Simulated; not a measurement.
HfO₂

Input file:

```
crystal:
  lattice:
    - [3.55801933, 0.0, 0.0]
    - [0.0, 3.55801933, 0.0]
    - [0.0, 0.0, 5.17186121]
  atoms:
    - { symbol: Hf, position: [0.0, 0.0, 0.0] }
    - { symbol: Hf, position: [0.5, 0.5, 0.5] }
    - { symbol: O, position: [0.0, 0.5, 0.19720788] }
    - { symbol: O, position: [0.5, 0.0, 0.30279212] }
    - { symbol: O, position: [0.5, 0.0, 0.80279212] }
    - { symbol: O, position: [0.0, 0.5, 0.69720788] }
hamiltonian:
  xc: pbe0
  pseudopotentials: { kind: paw }
kpoints:
  mp_grid: { grid: [6, 6, 4] }
  band_path:
    path:
      - [[0.0, 0.0, 0.0], [0.0, 0.5, 0.0], [0.5, 0.5, 0.0], [0.0, 0.0, 0.0], [0.0, 0.0, 0.5], [0.0, 0.5, 0.5], [0.5, 0.5, 0.5], [0.0, 0.0, 0.5]]
      - [[0.0, 0.5, 0.0], [0.0, 0.5, 0.5]]
      - [[0.5, 0.5, 0.0], [0.5, 0.5, 0.5]]
    npoints: 4
scf:
  occupations: { method: fermi_dirac, width: 0.05 }
  n_extra_bands: 15
output:
  forces: true
  stress: true
  eigenvalues: true
  fatbands: false
  write_density: true
  write_potential: true
  elf: true
  volumetric_format: npy
```

Below, planes, directions and counts refer to the conventional cell (a = 3.56 Å, b = 3.56 Å, c = 5.17 Å, α = 90.00°, β = 90.00°, γ = 90.00°).

Space group P4₂/nmc; a cell that goes back to a database of computed crystals (as listed there, or changed since), not necessarily the ambient phase; computed pressure about 4 GPa in this cell.

Computed with Kohn-Sham DFT of a periodic cell, PBE0, built-in PAW.

> What can the converged valence pseudo-density and electron localisation function tell about the bonding?

Hf–O (2.05 Å): ρ is about 0.84 e/Å³ halfway; the ELF peaks at about 0.85 in the valence shell of O, 0.6 Å from its nucleus, and drops to about 0.20 between the two atoms; no localised pair shows between them.
Hf–O (2.37 Å): ρ is about 0.35 e/Å³ halfway; the ELF peaks at about 0.85 in the valence shell of O, 0.6 Å from its nucleus, and drops to about 0.10 between the two atoms; no shared electron pair shows on this line.

> Does the calculation give a band gap?

It is gapped, with a Kohn–Sham gap of 7.2 eV on the k-point mesh, an upper bound to the gap of this method.

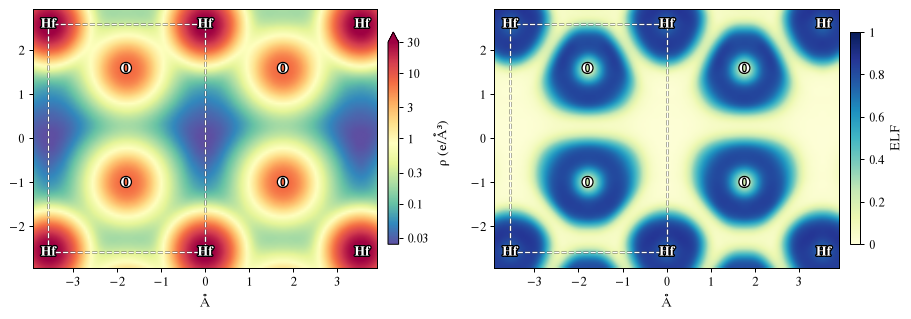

Computed valence pseudo-density and electron localisation function on the (100) plane of the conventional cell, in this order. 

Core electrons are frozen (PAW), and the valence fields are smoothed inside the atomic spheres.

Time and hardware: a run of the PBE0 band structure behind this (6 atoms in its input) needed 2.3 min (wall time) on one NVIDIA H100 GPU, with 2 threads of AMD EPYC 7R13 (Zen 3). The host was shared, so the time is rough. The program was a development build.
